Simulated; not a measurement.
**TiCdO$_{3}$: single-point calculation**

TiCdO$_{3}$ (R-3, 10 atoms in the cell), computed with DFT, PBE, plane waves, PAW, no spin polarisation.

The structure derives from an entry of the Crystallography Open Database. The geometry comes from this level: r2SCAN (a point of a series of volumes). It belongs to a series of runs on one base structure; here: volume +4%. Figures and captions count atoms from 1; the log counts them from 0 in places.

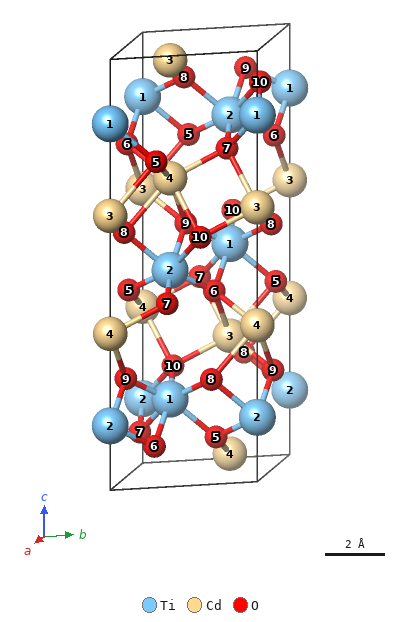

**Figure 1.** The structure (ball-and-stick view of the cell 3 times as large as that of the calculation, set on its symmetry axes, seen slightly off an axis; atoms are numbered from 1 in the order of the input).

Summary:

```csv
quantity,value
outcome,converged
space group (tolerance 0.01 Å),R-3 (148)
electrons treated,100
free energy,−24908.5039 eV
Fermi energy,10.484 eV
gap on the k-point mesh,2.95 eV
pressure,−4.94 GPa
largest force (length of the vector),0.791 eV/Å
hardware,"2 threads of Arm Neoverse V2, 24 GiB of memory available, shared host"
wall time,0.69 s (CPU time 1.2 s)
peak memory,0.33 GiB
```

Warnings of the run: the cutoff is below the recommended one. The k-point mesh is coarse for a cell of this size, so the results may not be converged.

Input file:
```yaml
crystal:
  lattice:
    - [2.6583149218, 1.5347788357, 5.0211356009]
    - [-2.6583149218, 1.5347788357, 5.0211356009]
    - [0.0, -3.0695576713, 5.0211356009]
  atoms:
    - { symbol: Ti, position: [0.8505739512, 0.8505739512, 0.8505739512] }
    - { symbol: Ti, position: [0.1494260488, 0.1494260488, 0.1494260488] }
    - { symbol: Cd, position: [0.6368783635, 0.6368783635, 0.6368783635] }
    - { symbol: Cd, position: [0.3631216365, 0.3631216365, 0.3631216365] }
    - { symbol: O, position: [0.8043670001, 0.0362232809, 0.4369431712] }
    - { symbol: O, position: [0.0362232809, 0.4369431712, 0.8043670001] }
    - { symbol: O, position: [0.4369431712, 0.8043670001, 0.0362232809] }
    - { symbol: O, position: [0.1956329999, 0.9637767191, 0.5630568288] }
    - { symbol: O, position: [0.9637767191, 0.5630568288, 0.1956329999] }
    - { symbol: O, position: [0.5630568288, 0.1956329999, 0.9637767191] }
kpoints:
  mp_grid: { grid: [2, 2, 2] }
hamiltonian:
  xc: pbe
scf:
  occupations: { method: fermi_dirac, width: 0.02 }
  n_extra_bands: 6
output:
  forces: true
  stress: true
  eigenvalues: true
basis:
  ecutwfc: 260
```

Launch command:
```bash
dft run input.yaml --threads 2 --pin off --max-ram 3686MiB --backend cpu --events-out ev --progress --plain --runs-dir out
```

The program's output:
```
Warning: basis.ecutwfc = 260 eV is below the records' recommended 420 eV, and the density's cutoff is lower with it unless basis.ecutrho_ratio is high enough to keep the records' density cutoff: compare with a run at a higher cutoff
scf.n_extra_bands = 6 over 50 filled bands (N_el = 100.0): the run solves 56 bands
Engine: dft, aarch64-unknown-linux-gnu
Pseudopotentials: kind: paw
Pseudopotential: Ti, paw, valence charge 12, recommended cutoff 420 eV (normal), Ti.paw
Pseudopotential: Cd, paw, valence charge 20, recommended cutoff 420 eV (normal), Cd.paw
Pseudopotential: O, paw, valence charge 6, recommended cutoff 420 eV (normal), O.paw
Functional definition: PBE
  parameter kappa = 0.804
  parameter beta = 0.06672455060314922
  exchange = pbe_x(kappa = kappa, mu = beta*pi^2/3)
  correlation = pbe_c(beta = beta)
Crystal: 10 atoms, lattice volume = 122.915 Å³
Basis set: ecut = 260 eV, 1141 PW (Γ), exchange–correlation on 64×64×64 points (8 copies of the dense FFT grid, shifted against one another)
Bands: 56, of which v1, the nominal top of the filled ones, is band 50 counted from 1 (49 counted from 0)
Symmetry: 6 space group operations
Space group: R-3 (ITA 148), of the structure as read, at distance tolerance 5.0e-5 Å
k-points: 4 of 8
Non-local potential: Ti, projectors of the file, l = 0: 3, l = 1: 2, l = 2: 3, l = 3: 1
Non-local potential: Cd, projectors of the file, l = 0: 3, l = 1: 2, l = 2: 2, l = 3: 1
Non-local potential: O, projectors of the file, l = 0: 2, l = 1: 2, l = 2: 1
PAW form: soft (Blöchl's): semilocal exchange-correlation on the pseudo side does not see the compensation charge
PAW one-centre angular grid: Ti, 590 points (default); XC on 64 Gauss nodes
PAW one-centre angular grid: Cd, 590 points (default); XC on 64 Gauss nodes
PAW one-centre angular grid: O, 110 points (default); XC on 64 Gauss nodes
Initial density: superposition of atomic densities (neutral atoms: chi_scale 0, normalization atom), corrected by the library's trained network
Initial wavefunctions: pseudopotential atomic-orbital guess
Functional: x = pbe(κ = 0.804, μ = 0.2195149727645171), c = pbe(β = 0.06672455060314922)
SCF iter   1: F=—  HF=-24908.749745 eV  |F-HF|=—  |Δ(HF+E_count)|=         —  Δρ=4.80e-2  dr2=9.37e-1  ethr=1.77e-3  ⟨swp⟩=6.0  Hψ=724  notcnv=0
preconditioner: auto → Resta (q_TF=auto, 2.636 Å⁻¹)  ε∞=9.7  [insulator: Δε(μ)=2.806 eV  Ē_g=9.355 eV  σ=0.020 eV  W_gap=1.00  n_scr=34 (ndim 8)  ℏωp=27.6 eV  f_vac=0.046  D(μ)=0.00/eV (n_scr^D=0)  ε∞_Penn≈9.7]
SCF iter   2: F=—  HF=-24908.493899 eV  |F-HF|=—  |Δ(HF+E_count)|=   2.56e-1  Δρ=1.79e-2  dr2=1.42e-1  ethr=9.37e-4  ⟨swp⟩=2.2  Hψ=420  notcnv=0  defer=7
SCF iter   3: F=—  HF=-24908.496434 eV  |F-HF|=—  |Δ(HF+E_count)|=   2.53e-3  Δρ=9.26e-3  dr2=3.62e-2  ethr=1.42e-4  ⟨swp⟩=2.5  Hψ=404  notcnv=0  defer=7
SCF iter   4: F=—  HF=-24908.503445 eV  |F-HF|=—  |Δ(HF+E_count)|=   7.01e-3  Δρ=2.96e-3  dr2=4.80e-3  ethr=3.62e-5  ⟨swp⟩=2.2  Hψ=307  notcnv=0  defer=7
SCF iter   5: F=—  HF=-24908.503934 eV  |F-HF|=—  |Δ(HF+E_count)|=   4.89e-4  Δρ=2.98e-4  dr2=8.48e-5  ethr=4.80e-6  ⟨swp⟩=2.0  Hψ=288  notcnv=0  defer=7
SCF iter   6: F=—  HF=-24908.503910 eV  |F-HF|=—  |Δ(HF+E_count)|=   2.42e-5  Δρ=8.16e-5  dr2=1.05e-5  ethr=8.48e-8  ⟨swp⟩=2.0  Hψ=332  notcnv=0  defer=7
SCF iter   7: F=—  HF=-24908.503913 eV  |F-HF|=—  |Δ(HF+E_count)|=   2.69e-6  Δρ=3.16e-5  dr2=1.81e-6  ethr=1.05e-8  ⟨swp⟩=2.0  Hψ=345  notcnv=0  defer=7
SCF iter   8: F=—  HF=-24908.503914 eV  |F-HF|=—  |Δ(HF+E_count)|=   9.87e-7  Δρ=1.21e-5  dr2=2.35e-7  ethr=1.81e-9  ⟨swp⟩=2.0  Hψ=325  notcnv=0  defer=7
SCF iter   9: F=-24908.503914 eV  HF=-24908.503914 eV  |F-HF|=6.36e-9  |Δ(HF+E_count)|=   4.87e-8  Δρ=3.37e-6  dr2=2.42e-8  ethr=1.00e-10  ⟨swp⟩=8.2  Hψ=762  notcnv=0
SCF 1 converged in 9 iterations: F = -24908.503914 eV  dr2 = 2.42e-8
  greatest PAW one-centre occupation: 1.018 electrons in one spin orbital (limit 2), on the Ti atom at site 0 (counted from 0), in its partial waves of l = 1
```

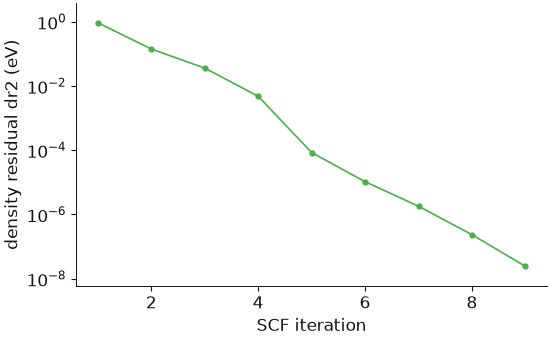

**Figure 2.** Convergence of the self-consistent field: density residual dr2 against the SCF iteration. The residual falls at every step.

```
SCF converged after 9 iterations
Free energy (F): -24908.503914 eV
Harris-Foulkes:  -24908.503914 eV  (|F-HF|=6.36e-9)
Internal energy: -24908.503914 eV  (E = F + TS)
E sigma→0 (E₀):  -24908.503914 eV
Fermi energy:    10.483640 eV
--- Per-component energies (eV) ---
  E_band       = -1240.341149
  E_kinetic    = 2661.888321
  E_local      = -10028.818189  (includes V_loc(G=0)·N_el)
  E_nonlocal   = 314.526634
  E_hartree    = 4356.791836
  E_xc         = -1006.787335
  E_vxc        = -1272.251972  (∫ρ·V_xc dr)
  E_paw        = -11195.810511  (= ΣΔE_a)
  E_vpaw       = -1629.352825  (= ΣTr[D̂ρ^β])
  E_aug_tail   = 0.081824  (compensation charges beyond the density's cutoff)
  E_ewald      = -10010.376494
  E_smearing   = -0.000000  (= −TS)
  E_closure    = 0.000000  (closes the sum)
  Σ components = -24908.503914   (vs F -24908.503914, Δ=0.00e0)
--- Forces (eV/Å), atoms counted from 1 ---
  atom   1  Ti    -0.00000000     0.00000000     0.79111250
  atom   2  Ti     0.00000000    -0.00000000    -0.79111250
  atom   3  Cd     0.00000000    -0.00000000    -0.19562493
  atom   4  Cd    -0.00000000     0.00000000     0.19562493
  atom   5  O      0.08816075     0.40818546     0.35904291
  atom   6  O      0.30941860    -0.28044218     0.35904291
  atom   7  O     -0.39757936    -0.12774328     0.35904291
  atom   8  O     -0.08816075    -0.40818546    -0.35904291
  atom   9  O     -0.30941860     0.28044218    -0.35904291
  atom  10  O      0.39757936     0.12774328    -0.35904291
  max |Σ_I F_I| component: 5.55e-17 eV/Å
--- Stress (GPa, compression-positive) ---
       -6.233001       0.000000      -0.000000
       -0.000000      -6.233001       0.000000
       -0.000000       0.000000      -2.356348
  P = ⅓ Tr σ = -4.9408 GPa (-49.408 kbar)
--- Band table (eV) ---
  k-point 0: bands = ["-91.3465", "-91.3461", "-52.3427", "-52.3411", "-52.3376", "-52.3376", "-52.3261", "-52.3261", "-47.3937", "-47.3633", "-23.6498", "-23.6498", "-23.5551", "-23.4948", "-23.4525", "-23.4525", "-8.3006", "-7.2064", "-7.2064", "-7.1141", "-7.1141", "-7.1107", "2.6019", "2.6019", "2.6546", "2.6546", "2.6843", "2.9700", "3.0052", "3.0052", "3.0165", "3.0165", "4.4807", "5.7463", "5.8782", "5.8782", "6.3765", "6.3765", "6.6497", "6.6497", "6.8908", "7.2003", "7.6800", "7.6937", "7.6937", "8.6556", "8.6594", "8.6594", "8.9956", "8.9956", "11.9440", "12.7228", "12.9308", "12.9308", "12.9618", "12.9618"]
  k-point 1: bands = ["-91.3479", "-91.3474", "-52.3445", "-52.3439", "-52.3422", "-52.3390", "-52.3309", "-52.3301", "-47.3848", "-47.3740", "-23.6740", "-23.6261", "-23.5406", "-23.5333", "-23.4832", "-23.4501", "-7.8289", "-7.5662", "-7.2595", "-7.2400", "-7.1214", "-7.0758", "2.5007", "2.5185", "2.6704", "2.6740", "2.8015", "2.8412", "2.8704", "3.0244", "3.0385", "3.1221", "4.8004", "5.1486", "5.5314", "5.9367", "6.1817", "6.3986", "6.4190", "6.9048", "7.1446", "7.3752", "7.4399", "7.6759", "8.2254", "8.6030", "8.6382", "8.7059", "8.7402", "8.7726", "12.2144", "12.4246", "12.4473", "12.8302", "13.0615", "13.3077"]
  k-point 2: bands = ["-91.3479", "-91.3466", "-52.3442", "-52.3430", "-52.3416", "-52.3404", "-52.3300", "-52.3291", "-47.3845", "-47.3746", "-23.6737", "-23.6205", "-23.5517", "-23.5268", "-23.4862", "-23.4467", "-7.8142", "-7.5083", "-7.3349", "-7.2165", "-7.1620", "-7.0542", "2.3684", "2.5810", "2.6792", "2.7377", "2.7389", "2.7603", "2.8440", "2.9767", "3.0518", "3.1305", "4.6606", "5.1486", "5.8241", "6.1950", "6.4584", "6.5662", "6.6312", "6.8021", "6.9775", "7.4362", "7.7603", "7.7801", "7.9049", "8.0716", "8.1793", "8.5146", "8.7693", "8.9873", "12.1782", "12.4620", "12.7240", "12.8353", "12.9392", "13.0133"]
  k-point 3: bands = ["-91.3469", "-91.3462", "-52.3438", "-52.3401", "-52.3370", "-52.3370", "-52.3288", "-52.3288", "-47.3947", "-47.3627", "-23.6464", "-23.6464", "-23.5680", "-23.4810", "-23.4598", "-23.4598", "-8.0609", "-7.4040", "-7.1697", "-7.1697", "-7.1485", "-7.1485", "2.6521", "2.6521", "2.6539", "2.6539", "2.7354", "2.7665", "2.9565", "2.9565", "2.9633", "2.9633", "5.5346", "6.0191", "6.0191", "6.1676", "6.2864", "6.2864", "6.3232", "6.4497", "6.8337", "6.8337", "7.5609", "7.5929", "7.5929", "8.0947", "8.6008", "8.6008", "8.8381", "8.8381", "12.2916", "12.7515", "12.8903", "12.8903", "13.0489", "13.0489"]
```

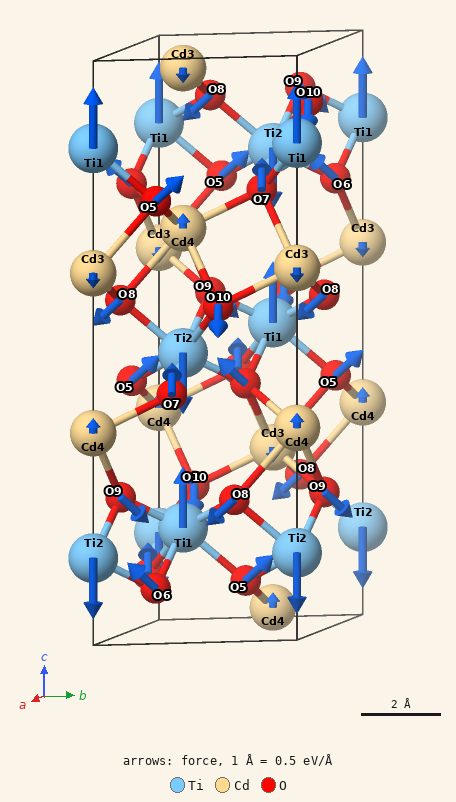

**Figure 3.** Forces on the atoms as blue arrows (ball-and-stick view of the cell 3 times as large as that of the calculation, set on its symmetry axes, seen slightly off an axis; atoms are numbered from 1 in the order of the input). The largest act on Ti1, Ti2 (0.79 eV/Å); all 6 O atoms (0.55 eV/Å). 
